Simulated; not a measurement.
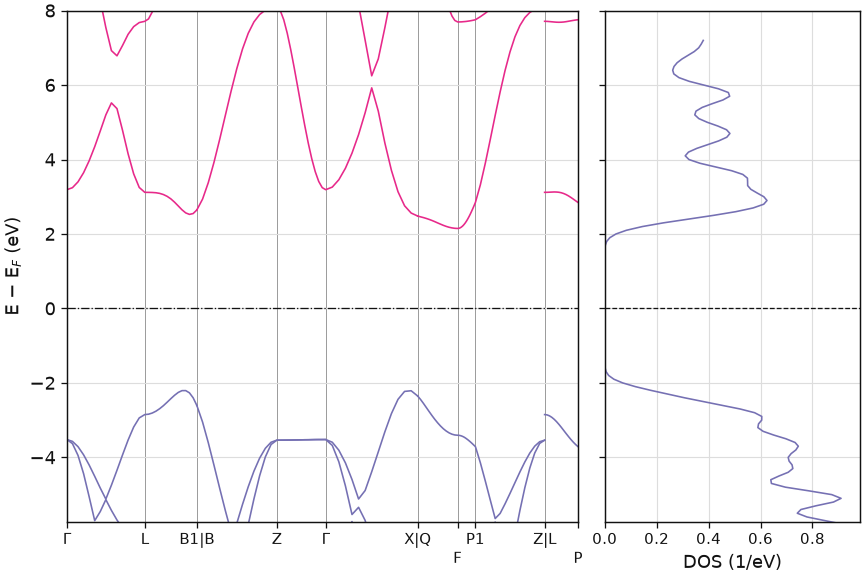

Band structure and density of states. Energies are counted from the Fermi level. The DOS curve is built from the levels of the k mesh with Gaussians 0.55 eV wide, which also blur the band edges; ripples of that width can come from the mesh.

**Which of these calculations gave it?**
A. BN, space group R3m (No. 160), 2 atoms in the primitive cell (a = 2.502 Å, c = 10.119 Å (hexagonal axes)); RPBE
B. EuNi2As2, space group I4/mmm (No. 139), 5 atoms in the primitive cell (a = 4.087 Å, c = 10.127 Å (tetragonal axes)); PBE
C. EuCd2Sb2, space group P-3m1 (No. 164), 5 atoms in the cell (a = 4.744 Å, c = 7.705 Å (hexagonal axes)); revPBE
D. cubic perovskite-type NaMgF3, space group Pm-3m (No. 221), 5 atoms in the cell (cubic a = 3.951 Å); r2SCAN

A. An insulator. The gap along this path is 4.36 eV and indirect, from the valence-band top between L and B1 to the conduction-band bottom at F; the smallest direct gap is 4.77 eV, between L and B1. The direct gaps are 5.97 eV at L, 6.71 eV at Γ and 5.55 eV at F. A rhombohedral lattice: the path Γ–L–B1|B–Z–Γ–X|Q–F–P1–Z|L–P runs through the special points of its Brillouin zone.

Computed with an electronic-structure code: RPBE, built-in PAW, no spin polarisation, no spin-orbit coupling, 12×12×12 k mesh, 420 eV cutoff, Fermi-Dirac smearing of 0.05 eV.

The PAW data sets were made with another functional. LDA, GGA and most meta-GGA functionals understate gaps. The cell is at 7 GPa in this functional. The usual form of BN is layered hexagonal. In reduced coordinates of the cell that was run, L is (0.5, 0, 0), B1 is (0.5, 0.197, −0.197), B is (0.803, 0.5, 0.197), Z is (0.5, 0.5, 0.5), X is (0.349, 0, −0.349), Q is (0.651, 0.349, 0), F is (0.5, 0.5, 0), P1 is (0.651, 0.651, 0.197) and P is (0.803, 0.349, 0.349).

Wall times: RPBE band structure (2 atoms), 3.2 s on 2 threads; r2SCAN band structure (5 atoms), 15 s on 4 threads; revPBE band structure (5 atoms), 32 s on 2 threads; PBE band structure (5 atoms), 44 s on 2 threads. They ran on various AMD EPYC, Arm Neoverse and Intel Xeon processors. Launch command of the longest: `dft run input.yaml --threads 2 --pin off --max-ram 5632MiB --backend cpu --events-out ev --progress --plain --runs-dir out`. The times give a sense of scale, and aren't a controlled comparison. The hosts were shared with other jobs. The program was a development build.
